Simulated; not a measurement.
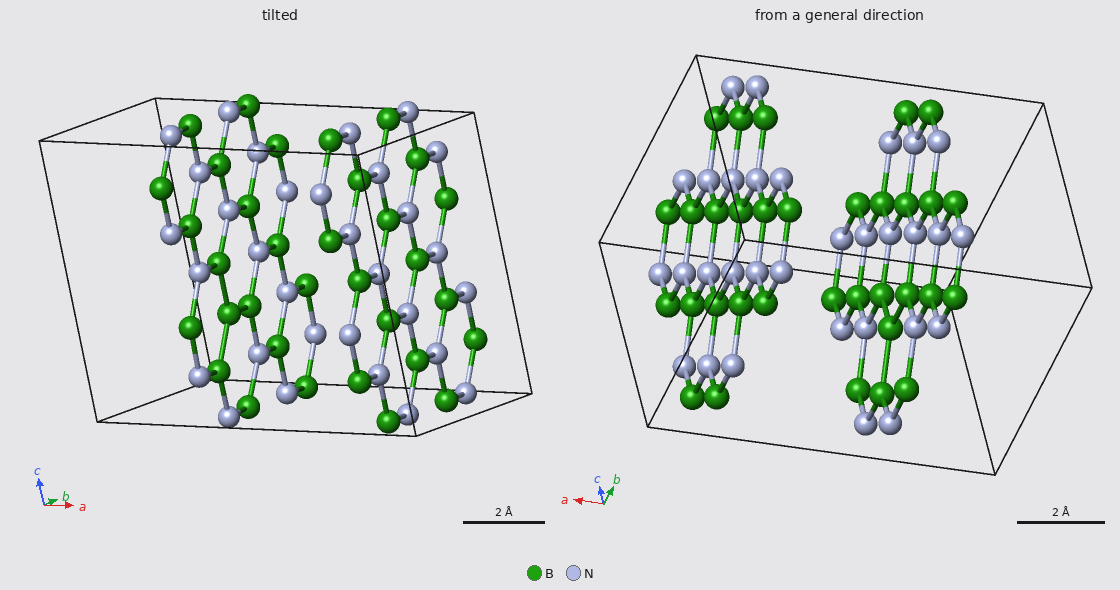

A ball-and-stick rendering, viewed slightly off an axis and from a general direction. Lines trace the edges of the supercell. The host is BN, in a cell of 48 sites, and the cell carries a charge of -1.

Question: Identify the point defect.

Answer: Boron on a nitrogen site (an antisite). It is bonded to three B in a trigonal planar arrangement at about 1.5 Å.

Method used: DFT PBE, scalar-relativistic, plane waves, PAW. It ran with a 420 eV plane-wave basis, 2×2×2 k-points, Gaussian smearing of 0.01 eV, collinear spins.

Question: Is a magnetic moment found?

Answer: Yes, a net moment of 0.5 μB per cell in this solution, though bands are partly filled on the k-mesh, so it needn't be a moment of the defect.

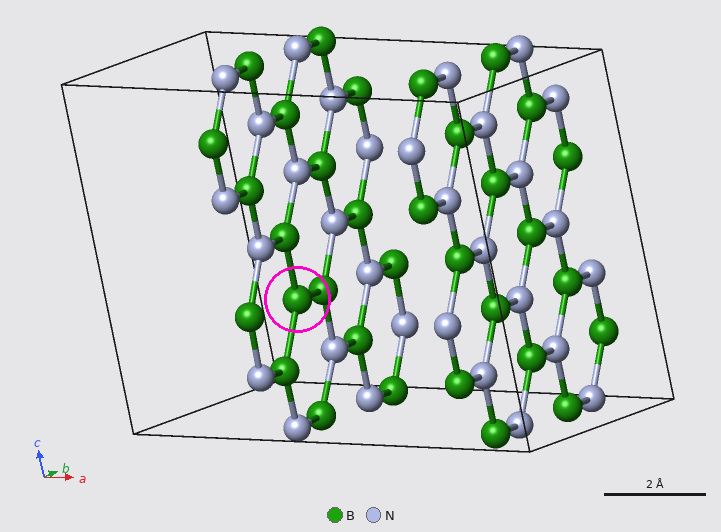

The same cell with a ring at the defect's site.

The atoms were relaxed in the host's cell with the program, DFT PBE, scalar-relativistic, plane waves, PAW.

Cost: a run of the PBE relaxation behind this (48 atoms in its input) took 71 s of wall time on 4 threads of Arm Neoverse V2, with a peak memory of 1.9 GiB. The machine was shared with other jobs. The program was a development build.
